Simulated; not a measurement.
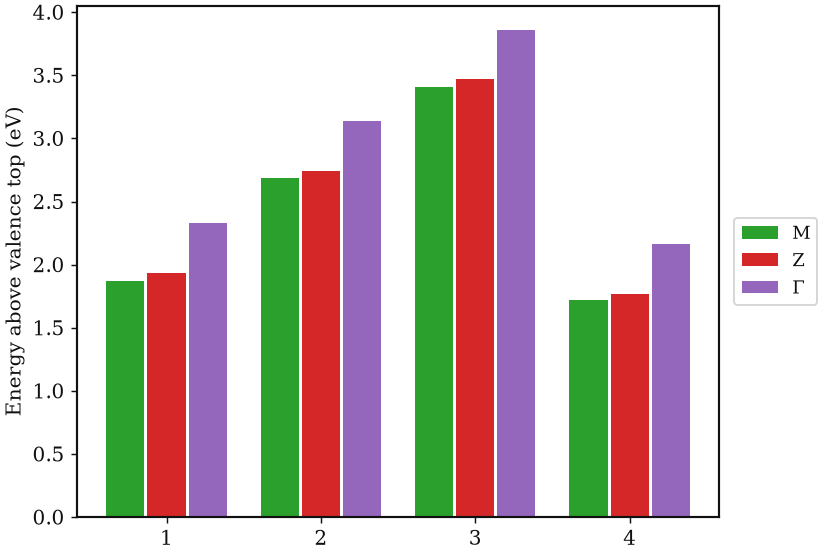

Lowest conduction level at each named k point, counted from the valence-band top at Z, by several methods on one cell of TaNbCu₆S₈, space group P-4m2 (No. 115), 16 atoms in the cell, relaxed with r2SCAN; a = 7.763 Å, c = 5.489 Å (tetragonal axes). All runs are without spin-orbit coupling and carry no moments.

Question: Which column is which method? They are r2SCAN, PBE, HSE06 and PBE0.

Answer: 1 is r2SCAN; 2 is HSE06; 3 is PBE0; 4 is PBE.

```csv
method,program,M (eV),Z (eV),Γ (eV)
PBE,unnamed code,1.72,1.77,2.16
r2SCAN,unnamed code,1.87,1.93,2.33
HSE06,unnamed code,2.69,2.74,3.14
PBE0,unnamed code,3.41,3.47,3.86
```

Question: Does PBE0 shift these levels rigidly from PBE?

Answer: The shifts are +1.69 eV at M, +1.70 eV at Z and +1.70 eV at Γ, and at points that aren't plotted +1.74 eV (X), +1.75 eV (R) and +1.77 eV (A): over the named points that both runs hold, a spread of 0.08 eV on a mean of 1.72 eV, so one shift describes them well.

Settings. PBE: built-in PAW set, 4×4×6 k mesh, 420 eV cutoff, Fermi-Dirac smearing of 0.02 eV. r2SCAN: built-in PAW set, 4×4×6 k mesh, 500 eV cutoff, fixed occupations. HSE06: built-in PAW set, 2×2×4 k mesh, 420 eV cutoff, fixed occupations. PBE0: built-in PAW set, 2×2×4 k mesh, 420 eV cutoff, fixed occupations.

Spin-orbit coupling is left out, which matters for Ta and Nb. The cell comes from a database of computed structures, and whether it is the stable form of this composition wasn't checked. r2SCAN, HSE06 and PBE0: the PAW data sets were made with another functional. LDA, GGA and most meta-GGA functionals understate gaps. HSE06 and PBE0: the k mesh is thin for exact exchange.

Wall-clock times with 16 atoms in the input: PBE band structure, 25 s; r2SCAN single point, 27 s; HSE06 single point, 3.2 min; PBE0 single point, 3.7 min. They ran on one NVIDIA H100 GPU, with 2 threads of AMD EPYC 7R13 (Zen 3). The times give a sense of scale, and aren't a controlled comparison. The hosts were shared with other jobs. The program was a development build.
